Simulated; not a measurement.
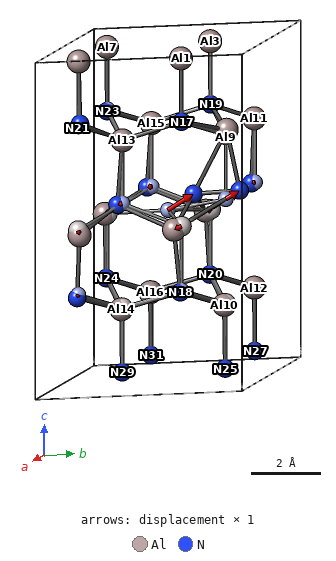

This is a relaxation of a defect cell of composition Al16N17. The starting structure is drawn faded, the final one solid; red arrows show the displacements, at their true length.

The picture is a ball-and-stick view of the cell of the calculation (origin shifted), seen slightly off an axis.

Case: N interstitial, charge +0, atoms relaxed.

Theory: DFT PBE, scalar-relativistic, plane waves, PAW. (plane-wave cutoff 420 eV; k-point mesh 2 × 2 × 2; occupations gaussian; smearing width 0.02 eV; collinear spin; atoms relaxed in a fixed cell; force threshold 0.02 eV/Å; at most 60 steps)

### Atoms of which element are displaced furthest, and by how much?

Nitrogen: up to 0.92 Å, against 0.24 Å for aluminium.

### What did the optimiser do to the structure, and how much energy did it gain?

The atom that moves furthest is an N atom (0.92 Å along [1 3 1]). By element the largest moves are N 0.92 Å, Al 0.24 Å. The cell stays as it was. Among the contacts that change: Al–N 1.891 → 2.822 Å, Al–N 2.886 → 2.187 Å, N–N 1.802 → 2.456 Å, Al–N 1.902 → 2.525 Å. Near contacts open: Al–N (1.89 → 2.82 Å). Among the angles between lasting bonds that change: Al–N–N 66.2° → 103.2°, N–Al–N 154.8° → 119.8°, N–Al–N 155.2° → 123.3°. After 21 accepted moves (23 points after the start) the energy has fallen by 4.096 eV per cell of the calculation. The largest force component goes from 6.2 to 0.011 eV/Å. The line search rejected the trial steps at points 20, 22 of the run, counted from 0. The forces were under the threshold at step 10 (counted from 0), but the run went on from there. The program noted that the starting moments weren't kept.

Limits of the set-up: the k-point mesh may be coarse for a cell with partly filled bands; the periodic images lie only 6.3 Å apart, so the values are limited by the cell's size.

A run of the PBE relaxation behind this (33 atoms in its input) took 6 min of wall time on 4 threads of Arm Neoverse V1, with a peak memory of 1.3 GiB. Launch command: `dft run input.yaml --threads 4 --pin off --max-ram 8192MiB --backend cpu --events-out ev --progress --plain --runs-dir out`. The host was shared with other jobs. The program was a development build.
